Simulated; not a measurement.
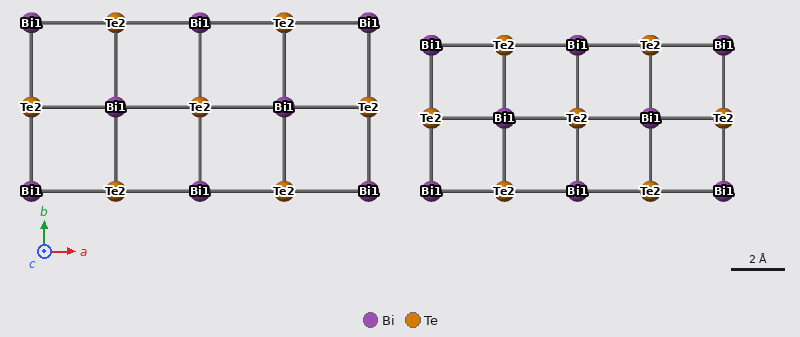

Two geometries of solid BiTe (a generated structure, set up in Fm-3m) (coarse preliminary run), drawn at one scale. One is the start of a relaxation, the other its converged end. Style: ball-and-stick. Shown: the conventional cell (4 times the calculation's cell), repeated 2 × 1 × 1 with one cell outlined, along the c axis. Lengths and directions refer to the drawn axes.

Theory: DFT PBEsol, scalar-relativistic, plane waves, PAW. (plane-wave cutoff 420 eV; k-point mesh 6 × 6 × 6; occupations gaussian; smearing width 0.1 eV; no spin polarisation; cell and atoms relaxed; force threshold 0.05 eV/Å; at most 60 steps)

**Which of the two is the end point?**

The left one is the relaxed one. Case: Y → Bi on all its sites, cell and atoms relaxed. After 5 accepted moves (7 points after the start) the energy has fallen by 1504 meV per atom. All forces vanish by symmetry, so only the cell relaxes. Pressure: 63.09 GPa at the start and 0.43 GPa at the end. The SCF was repeated twice at an unchanged geometry on a basis and grid sized afresh for the cell, which shifted the energy by 21.7 meV per atom at most. No atom moves by more than 0.005 Å relative to the cell. Cell: a = b = c 5.533 → 6.386 Å (+15.4 %). Volume +53.7 %. Some distances before and after: Bi1–Te2 2.766 → 3.193 Å. The space group stays Fm-3m (No. 225). The run took 11 s on 1 thread of Arm Neoverse V1 (shared host), peak memory 0.33 GiB.
